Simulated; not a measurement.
**Run report: ZrO, single-point calculation**

System: ZrO (P4/nmm, 4 atoms in the cell).
Method: DFT PBE, scalar-relativistic, plane waves, PAW, no spin polarisation.

The structure was made by swapping elements on the sites of another compound; it need not be a known phase. It belongs to a series of runs on one base structure; here: Sn -> Zr on all its sites. Figures and captions count atoms from 1; the log counts them from 0 in places.

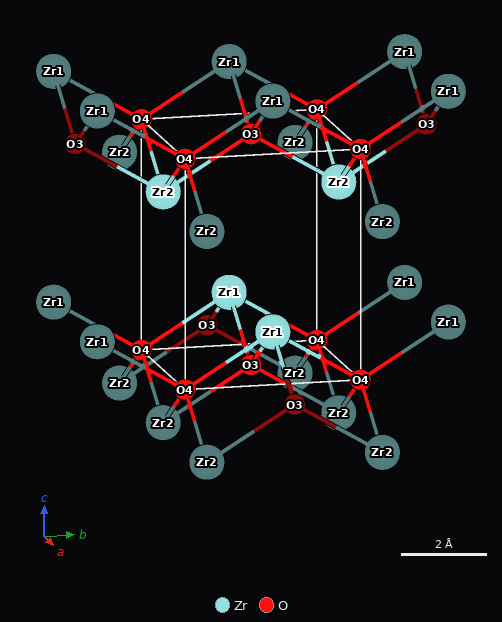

The structure (ball-and-stick view of the cell of the calculation, seen slightly off an axis; neighbours outside the cell are drawn fainter; atoms are numbered from 1 in the order of the input). Near neighbours in the crystal (not all of them lie inside the picture): Zr has 4 O at 2.51 Å; O has 4 Zr at 2.51 Å.

**The input**
```yaml
crystal:
  lattice:
    - [4.2993046542, 0.0, 0.0]
    - [0.0, 4.2993046542, 0.0]
    - [0.0, 0.0, 5.6307730447]
  atoms:
    - { symbol: Zr, position: [0.0, 0.5, 0.228775682] }
    - { symbol: Zr, position: [0.5, 0.0, 0.771224318] }
    - { symbol: O, position: [0.5, 0.5, 0.0] }
    - { symbol: O, position: [0.0, 0.0, 0.0] }
basis:
  ecutwfc: 420
kpoints:
  mp_grid: { grid: [4, 4, 4] }
hamiltonian:
  xc: pbe
scf:
  occupations: { method: gaussian, width: 0.1 }
output:
  forces: true
  stress: true
  eigenvalues: true
```

Hardware: 1 thread of Intel Xeon (Sapphire Rapids), 64 GiB of memory available, shared host.

Launched with:
```bash
dft run input.yaml --threads 1 --pin off --max-ram 2560MiB --backend cpu --events-out ev --progress --plain --runs-dir out
```

**The program's output**
```
Engine: dft, x86_64-unknown-linux-gnu
Pseudopotentials: kind: paw
Pseudopotential: Zr, paw, valence charge 12, recommended cutoff 420 eV (normal), Zr.paw
Pseudopotential: O, paw, valence charge 6, recommended cutoff 420 eV (normal), O.paw
Functional definition: PBE
  parameter kappa = 0.804
  parameter beta = 0.06672455060314922
  exchange = pbe_x(kappa = kappa, mu = beta*pi^2/3)
  correlation = pbe_c(beta = beta)
Crystal: 4 atoms, lattice volume = 104.079 Å³
Basis set: ecut = 420 eV, 2035 PW (Γ), exchange–correlation on 60×60×80 points (8 copies of the dense FFT grid, shifted against one another)
Bands: 22, of which v1, the nominal top of the filled ones, is band 18 counted from 1 (17 counted from 0)
Symmetry: 16 space group operations
Space group: P4/nmm (ITA 129), of the structure as read, at distance tolerance 4.7e-5 Å
k-points: 18 of 64
Non-local potential: Zr, projectors of the file, l = 0: 3, l = 1: 2, l = 2: 2, l = 3: 2
Non-local potential: O, projectors of the file, l = 0: 2, l = 1: 2, l = 2: 1
PAW form: soft (Blöchl's): semilocal exchange-correlation on the pseudo side does not see the compensation charge
PAW one-centre angular grid: Zr, 590 points (default); XC on 64 Gauss nodes
PAW one-centre angular grid: O, 110 points (default); XC on 64 Gauss nodes
Initial density: superposition of atomic densities (neutral atoms: chi_scale 0, normalization atom), corrected by the library's trained network
Initial wavefunctions: pseudopotential atomic-orbital guess
Functional: x = pbe(κ = 0.804, μ = 0.2195149727645171), c = pbe(β = 0.06672455060314922)
SCF iter   1: F=—  HF=-9502.087061 eV  |F-HF|=—  |Δ(HF+E_count)|=         —  Δρ=8.30e-3  dr2=1.18e-1  ethr=1.77e-3  ⟨swp⟩=4.1  Hψ=1521  notcnv=0
preconditioner: auto → Kerker (q_TF=auto, 2.286 Å⁻¹)  [metal: Δε(μ)=0.094 eV  Ē_g=4.140 eV  σ=0.100 eV  W_gap=0.44  n_scr=20 (ndim 8)  ℏωp=14.6 eV  f_vac=0.005  D(μ)=3.62/eV (n_scr^D=28)]
SCF iter   2: F=—  HF=-9502.066504 eV  |F-HF|=—  |Δ(HF+E_count)|=   2.06e-2  Δρ=3.99e-3  dr2=2.60e-2  ethr=3.29e-4  ⟨swp⟩=1.4  Hψ=568  notcnv=0
SCF iter   3: F=—  HF=-9502.061956 eV  |F-HF|=—  |Δ(HF+E_count)|=   4.55e-3  Δρ=1.79e-3  dr2=5.21e-3  ethr=7.21e-5  ⟨swp⟩=2.8  Hψ=699  notcnv=0
SCF iter   4: F=—  HF=-9502.061778 eV  |F-HF|=—  |Δ(HF+E_count)|=   1.78e-4  Δρ=5.69e-4  dr2=5.43e-4  ethr=1.45e-5  ⟨swp⟩=2.0  Hψ=518  notcnv=0
SCF iter   5: F=—  HF=-9502.062001 eV  |F-HF|=—  |Δ(HF+E_count)|=   2.24e-4  Δρ=1.68e-4  dr2=4.88e-5  ethr=1.51e-6  ⟨swp⟩=2.3  Hψ=593  notcnv=0
SCF iter   6: F=—  HF=-9502.061903 eV  |F-HF|=—  |Δ(HF+E_count)|=   9.79e-5  Δρ=4.77e-5  dr2=4.78e-6  ethr=1.36e-7  ⟨swp⟩=2.1  Hψ=563  notcnv=0
SCF iter   7: F=—  HF=-9502.061905 eV  |F-HF|=—  |Δ(HF+E_count)|=   2.06e-6  Δρ=1.51e-5  dr2=6.24e-7  ethr=1.33e-8  ⟨swp⟩=2.0  Hψ=601  notcnv=0
SCF iter   8: F=-9502.061905 eV  HF=-9502.061905 eV  |F-HF|=2.55e-8  |Δ(HF+E_count)|=   2.34e-8  Δρ=5.06e-6  dr2=6.51e-8  ethr=2.78e-10  ⟨swp⟩=4.5  Hψ=1469  notcnv=0
SCF 1 converged in 8 iterations: F = -9502.061905 eV  dr2 = 6.51e-8
  greatest PAW one-centre occupation: 0.995 electrons in one spin orbital (limit 2), on the Zr atom at site 1 (counted from 0), in its partial waves of l = 0
```

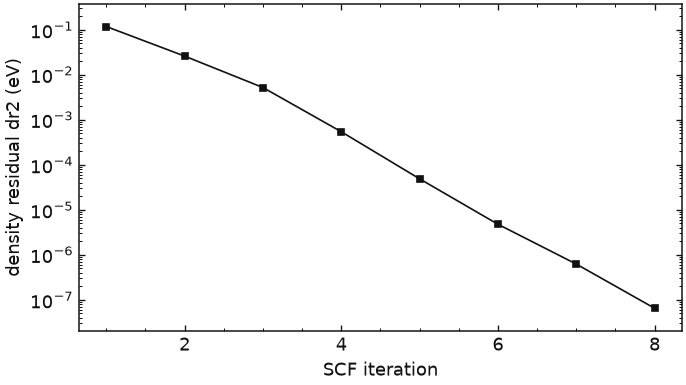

Convergence of the self-consistent field: density residual dr2 against the SCF iteration. The residual falls at every step.

```
SCF converged after 8 iterations
Free energy (F): -9502.061905 eV
Harris-Foulkes:  -9502.061905 eV  (|F-HF|=2.55e-8)
Internal energy: -9502.042448 eV  (E = F + TS)
E sigma→0 (E₀):  -9502.052177 eV
Entropy (-TS):   -0.019457 eV (-4.864 meV/atom)
Fermi energy:    6.430689 eV
--- Per-component energies (eV) ---
  E_band       = -448.185595
  E_kinetic    = 980.466463
  E_local      = -2898.212678  (includes V_loc(G=0)·N_el)
  E_nonlocal   = 252.669583
  E_hartree    = 998.964254
  E_xc         = -458.836657
  E_vxc        = -553.746482  (∫ρ·V_xc dr)
  E_paw        = -6220.233088  (= ΣΔE_a)
  E_vpaw       = -227.291340  (= ΣTr[D̂ρ^β])
  E_aug_tail   = 0.004729  (compensation charges beyond the density's cutoff)
  E_ewald      = -2156.865055
  E_smearing   = -0.019457  (= −TS)
  E_closure    = 0.000000  (closes the sum)
  Σ components = -9502.061905   (vs F -9502.061905, Δ=0.00e0)
--- Forces (eV/Å), atoms counted from 1 ---
  atom   1  Zr     0.00000000     0.00000000    -3.16759742
  atom   2  Zr     0.00000000     0.00000000     3.16759742
  atom   3  O      0.00000000     0.00000000    -0.00000000
  atom   4  O      0.00000000     0.00000000     0.00000000
  max |Σ_I F_I| component: 1.73e-18 eV/Å
--- Stress (GPa, compression-positive) ---
      -28.777557       0.000000       0.000000
        0.000000     -28.777557       0.000000
        0.000000       0.000000     -22.584501
  P = ⅓ Tr σ = -26.7132 GPa (-267.132 kbar)
--- Band table (eV; the first three rows and the last of 18) ---
  k-point 0: bands = ["-44.7704", "-44.7641", "-22.6741", "-22.6741", "-22.6434", "-22.6434", "-22.5658", "-22.4899", "-11.9419", "-11.5115", "1.3928", "1.3928", "1.5463", "2.0792", "3.1826", "3.1826", "4.2694", "6.7193", "6.7684", "7.0574", "7.2734", "7.4991"]
  k-point 1: bands = ["-44.7699", "-44.7646", "-22.6714", "-22.6714", "-22.6461", "-22.6461", "-22.5595", "-22.4967", "-11.9392", "-11.5111", "1.3929", "1.3929", "1.4197", "2.0345", "3.1610", "3.1610", "4.7477", "6.7967", "6.8540", "7.0127", "7.4025", "7.5312"]
  k-point 2: bands = ["-44.7692", "-44.7653", "-22.6679", "-22.6679", "-22.6495", "-22.6495", "-22.5515", "-22.5053", "-11.9365", "-11.5107", "1.3112", "1.3931", "1.3931", "1.9914", "3.1396", "3.1396", "5.4389", "6.5492", "6.9111", "7.2692", "7.3323", "7.5717"]
  k-point 17: bands = ["-44.7656", "-44.7656", "-22.7159", "-22.7159", "-22.6649", "-22.6649", "-22.5163", "-22.5163", "-11.6242", "-11.6242", "1.1444", "1.1444", "2.6793", "2.6793", "3.1229", "3.1229", "5.9154", "5.9154", "6.3167", "6.3167", "7.2270", "7.2270"]
```

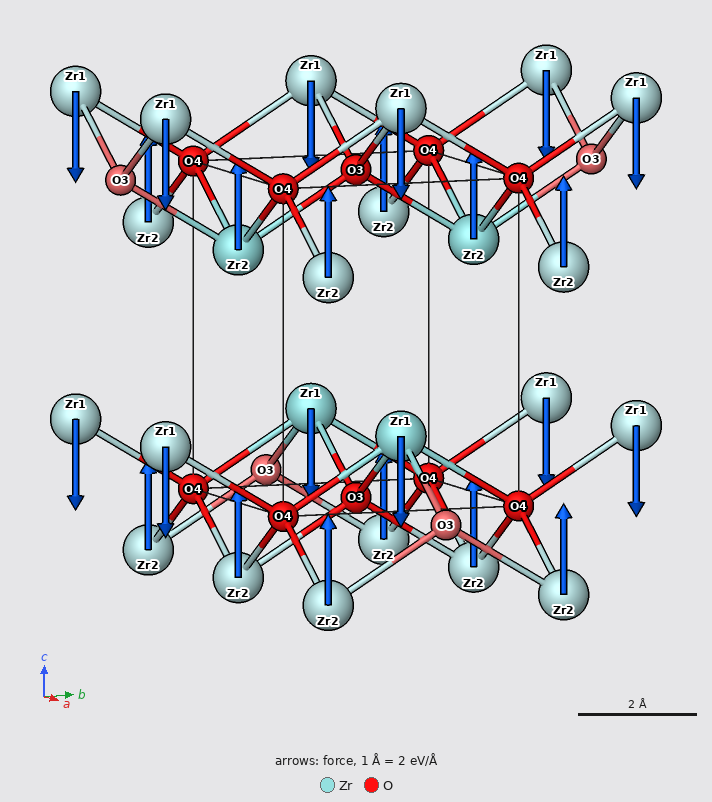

Forces on the atoms as blue arrows (ball-and-stick view of the cell of the calculation, seen slightly off an axis; neighbours outside the cell are drawn fainter; atoms are numbered from 1 in the order of the input). The largest act on Zr1, Zr2 (3.17 eV/Å). The geometry is not a stationary point of this energy.

**Key numbers**

```tsv
quantity	value
outcome	converged
space group (tolerance 0.01 Å)	P4/nmm (129)
electrons treated	36
free energy	−9502.0619 eV
Fermi energy	6.431 eV
gap on the k-point mesh	none (metallic)
pressure	−26.71 GPa
largest force (length of the vector)	3.168 eV/Å
wall time	1.5 s
peak memory	0.41 GiB
```

**Notes**

The cell is under a tension of 27 GPa at this level, so it is not at its volume of zero pressure.
